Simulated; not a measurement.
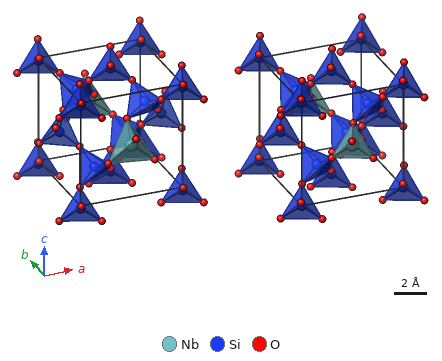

Two geometries of a defect cell of composition NbSi₇O₁₆, drawn at one scale. One is the start of a relaxation, the other its converged end. The picture is a polyhedral view of the cell of the calculation, seen from a free direction.

Method: DFT PBEsol, scalar-relativistic, plane waves, PAW. (plane-wave cutoff 420 eV; k-point mesh 2 × 2 × 2; occupations gaussian; smearing width 0.02 eV; mesh shifted by (0.5, 0.5, 0.5); collinear spin; atoms relaxed in a fixed cell; force threshold 0.03 eV/Å; at most 40 steps)

### Which one is relaxed?

The left one is the relaxed one. The largest moves, 0.44 Å, are those of O atoms. Largest moves by element: O 0.44 Å, Si 0.20 Å. Nb stays in place. The cell stays as it was. Near-neighbour distances that change, for instance: Nb–O 1.619 → 1.913 Å, O–Si 1.619 → 1.611 Å. Among the angles between lasting bonds that change: Nb–O–Si 145.5° → 127.7°, Si–O–Si 145.5° → 154.2°, Si–O–Si 145.5° → 138.5°. After 6 accepted moves (7 points after the start) the energy has fallen by 7.329 eV per cell of the calculation. The largest force component goes from 10 to 0.026 eV/Å. 1 step only repeated the SCF at the same geometry.

Limits of the set-up: the periodic images lie only 7.0 Å apart, so the values are limited by the cell's size.

Run time: the PBEsol relaxation behind this (24 atoms in its input) took 13 s of wall time on 8 threads of Arm Neoverse V2, with a peak memory of 0.71 GiB. Launch command: `dft run input.yaml --threads 8 --pin off --max-ram 16384MiB --backend cpu --events-out ev --progress --plain --runs-dir out`. The host was shared with other jobs. The program was a development build.
